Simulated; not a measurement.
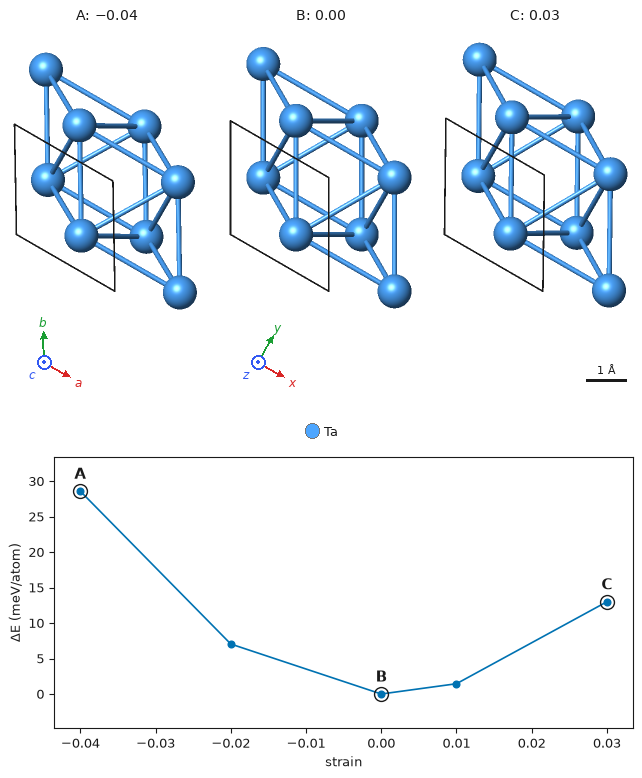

A scan of a crystal of Ta (P6_3/mmc): the cell is strained along y alone, with the atoms kept at their fractional coordinates. x, y and z are the Cartesian axes of the input. The lettered frames are marked on the plot. Style: ball-and-stick. Shown: the cell of the calculation, repeated 2 × 2 × 1 with one cell outlined, along the c axis.

Method: DFT r2SCAN, scalar-relativistic, plane waves, PAW. (plane-wave cutoff 500 eV; k-point mesh 24 × 24 × 12; occupations gaussian; smearing width 0.15 eV; no spin polarisation). Energies (free energies at the smearing named) are counted from the relaxed crystal.

Describe the profile.

Answer. Of the computed points the lowest is at the strain 0.00, 0.0 meV/atom. At the ends of the scan the energy is 28.6 meV/atom (−0.04) and 13.0 meV/atom (0.03). The curvature at zero strain, (1/V) d²E/dε², is about 280 GPa; it is C₂₂ with clamped ions. The distortion takes the space group from P6_3/mmc to Cmcm. At the strain −0.04 the cell of the drawing goes b 2.888 → 2.802 Å, γ 120.0° → 121.0°.

Run times: 5 of the runs behind this (r2SCAN single point; inputs of 2 atoms) took 45 s to 1.8 min of wall time each (median 1.7 min), on one thread of Intel Xeon at 2.5 GHz (Skylake/Cascade Lake). The hosts were shared, and the program was a development build.
